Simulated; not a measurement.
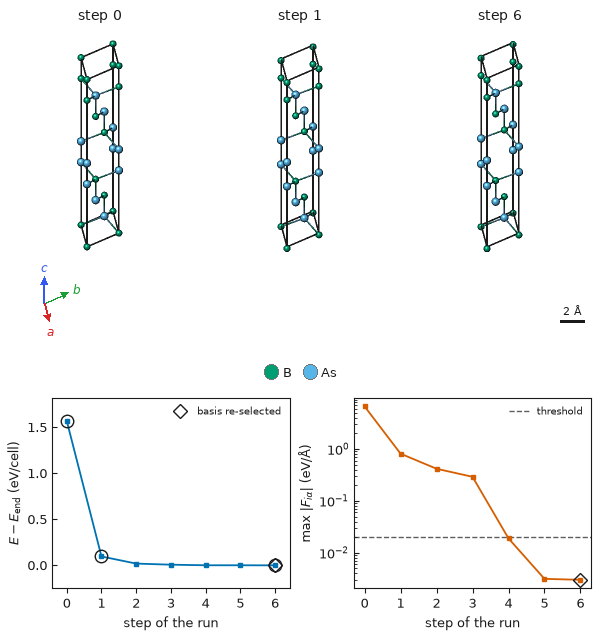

Frames of a relaxation of an interface cell of composition BAs, marked on the history of the run. The picture is a ball-and-stick view of the cell of the calculation, seen from a free direction.

Case: antiphase boundary on (1 1 1), species swapped.

All numbers below come from DFT PBE, scalar-relativistic, plane waves, PAW. (plane-wave cutoff 420 eV; k-point mesh 12 × 12 × 2; occupations gaussian; smearing width 0.05 eV; no spin polarisation; cell relaxed at fixed a, b, alpha, beta, gamma; force threshold 0.02 eV/Å; at most 45 steps)

### Describe the path.

The energy falls by 1.570 eV per cell of the calculation in 5 accepted moves (6 points after the start). Largest force component: 6.6 eV/Å at the start, 0.003 eV/Å at the end. Pressure: 3.12 GPa at the start and 0.21 GPa at the end. The SCF was repeated once at an unchanged geometry on a basis and grid sized afresh for the cell, which shifted the energy by 0.9 meV per cell of the calculation at most. The largest moves relative to the cell, 0.22 Å, are those of As atoms. By element the largest moves are As 0.22 Å, B 0.19 Å. The volume changes by +0.8 %, with a = b unchanged at 3.400 Å, c 16.658 → 16.784 Å (+0.8 %). Among the contacts that change: As–As 2.082 → 2.533 Å, B–B 2.082 → 1.726 Å, As–B 2.082 → 2.104 Å, As–B 2.082 → 2.071 Å. New near contacts form: B–B (2.08 → 1.73 Å). Energy changes below include the shifts from bases selected anew. From step 0 to 1: As atoms move most (0.19 Å), volume −0.8 %, energy −1.473 eV per cell of the calculation. From step 1 to 6: As atoms move most (0.04 Å), volume +1.6 %, energy −96.6 meV per cell of the calculation.

```csv
step,"E − E(0), meV/atom","largest force component, eV/Å","pressure, GPa","volume, Å³/atom",note
0,0.00,6.6453,3.12,13.900,
1,-122.76,0.8147,2.08,13.788,
2,-129.22,0.4169,0.46,13.954,
3,-130.21,0.2917,0.31,13.989,
4,-130.74,0.0189,0.27,13.996,
5,-130.74,0.0031,0.20,14.005,
6,-130.81,0.0030,0.21,14.005,"same geometry, new basis"
```

Timing: the PBE cell relaxation behind this (12 atoms in its input) took 48 s on 2 threads of Intel Xeon Platinum 8559C (Emerald Rapids), with a peak memory of 0.74 GiB. The command was `dft run input.yaml --threads 2 --pin off --max-ram 5120MiB --backend cpu --events-out ev --progress --plain --runs-dir out`. The host was shared, so the time is rough. The program was a development build.
